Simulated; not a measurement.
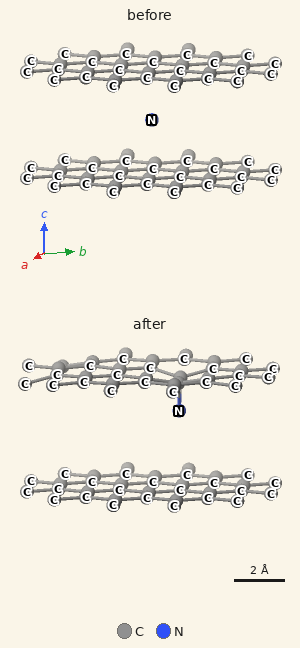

The structure of a defect cell of composition C$_{28}$N before (top) and after (bottom) a relaxation, at one scale.

The picture is a ball-and-stick view of the atoms within 5.8 Å of the atom that moves most (axes of the larger cell on standard axes (3 times the calculation's cell) (origin shifted)), seen slightly off an axis.

Case: N interstitial, charge +0, atoms relaxed.

The calculation used DFT PBE, scalar-relativistic, plane waves, PAW. Set-up: plane-wave cutoff 420 eV; k-point mesh 4 × 4 × 4; occupations gaussian; smearing width 0.1 eV; no spin polarisation; atoms relaxed in a fixed cell; force threshold 0.02 eV/Å; at most 60 steps.

What changed between the two?

Answer. The N atom moves most: 1.34 Å in a general direction near [1 3 1]. By element the largest moves are N 1.34 Å, C 0.24 Å. The lattice vectors keep their values. Among the contacts that change: C–N 2.545 → 1.459 Å, C–C 1.424 → 1.527 Å, C–C 1.424 → 1.460 Å, C–C 1.424 → 1.405 Å. New near contacts form, among them: C–N (2.54 → 1.46 Å), C–N (2.55 → 1.46 Å). Among the angles between lasting bonds that change: C–C–C 120.0° → 117.9°. The energy falls by 3.041 eV per cell of the calculation in 11 geometry steps. The largest force component goes from 0.39 to 0.014 eV/Å. Cost: 8.8 min on 4 threads of Arm Neoverse V1, on a shared host, peak memory 1.4 GiB.

Limits of the set-up: the cell has an odd number of electrons but was run without spin polarisation; the periodic images lie only 6.5 Å apart, so the values are limited by the cell's size.
